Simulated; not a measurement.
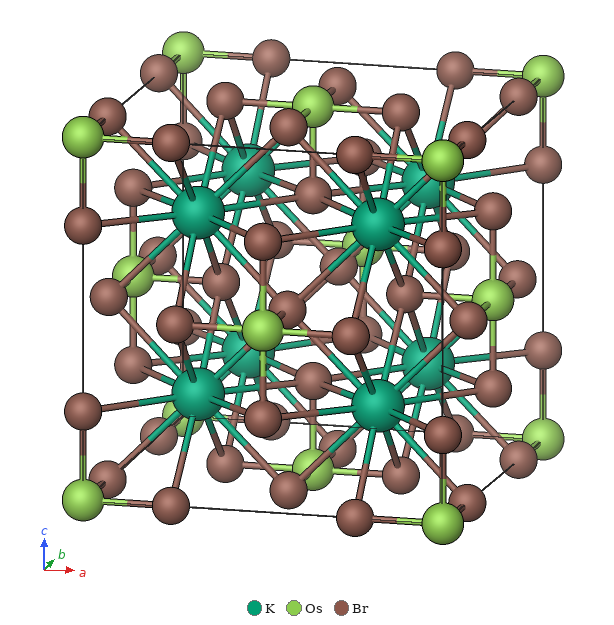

Drawn in the ball-and-stick manner and seen slightly off an axis. The wireframe shows the conventional unit cell.

Size of the cell: a = 10.399 Å, b = 10.399 Å, c = 10.399 Å, α = 90.00°, β = 90.00°, γ = 90.00°.

The composition is K2OsBr6.

State the lattice type.

Answer. Face-centred cubic.

What lies around K?

Answer. Twelve Br in a cuboctahedral arrangement at about 3.7 Å.

What kind of network do the bonds form?

Answer. With all bonds counted the structure is a three-dimensional framework. Leaving out the bonds to K, what remains is separate OsBr6 groups.

The geometry is that of a structure as deposited in the Crystallography Open Database, scaled to 102.9 % of the listed volume, without relaxation. The program was used for an electronic-structure calculation on it.

At this level of theory the cell isn't at rest (force components up to 0.6 eV/Å), so its distances can differ from those at equilibrium, the more so the softer the solid.

The run behind this (9 atoms in its input) needed 1.9 min on one thread (processor not recorded). The program was a development build.
